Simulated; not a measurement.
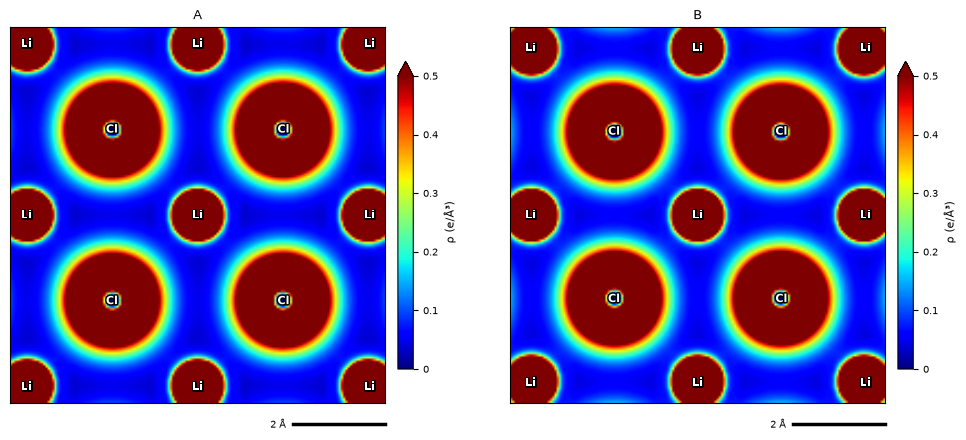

LiCl. The valence pseudo-density of two cells that differ in size and shape, on the (110) plane of each (indices in the axes of the calculation cell), at one length scale and on one colour scale; one has 16.0 and the other 18.2 Å³ an atom.

Level of theory: DFT PBE, scalar-relativistic, plane waves, PAW.

In a PAW calculation such maps are meaningful between the atoms, not at the nuclei.

The larger cell:

```cif
data_structure
_symmetry_space_group_name_H-M 'P 1'
_symmetry_Int_Tables_number 1
_cell_length_a 3.7178
_cell_length_b 3.7178
_cell_length_c 3.7178
_cell_angle_alpha 60.000
_cell_angle_beta 60.000
_cell_angle_gamma 60.000
_cell_volume 36.34
loop_
_atom_site_label
_atom_site_type_symbol
_atom_site_fract_x
_atom_site_fract_y
_atom_site_fract_z
_atom_site_occupancy
Li1 Li 0.00000 0.00000 0.00000 1
Cl1 Cl 0.50000 0.50000 0.50000 1
```

The smaller cell: a = 3.538 Å, b = 3.538 Å, c = 3.627 Å, α = 59.16°, β = 59.16°, γ = 61.68°.

Which is the denser cell? Describe the effect of the change.

Panel B is the smaller cell, by 12 % in volume. From the larger cell to the smaller, one Li–Cl contact goes from 2.63 to 2.56 Å, and the density at its midpoint from 0.19 to 0.21 e/Å³; the pressure goes from −1.7 to 2.5 GPa; the Kohn–Sham gap goes from 5.9 eV to 6.6 eV.

Of two timed runs behind this (PBE single point; inputs of 2 atoms), the shorter took 0.84 s of wall time and the longer 1.1 s, on one thread of Arm Neoverse V2. Launch command: `dft run input.yaml --threads 1 --pin off --max-ram 2560MiB --backend cpu --events-out ev --progress --plain --runs-dir out`. The hosts were shared, and the program was a development build.
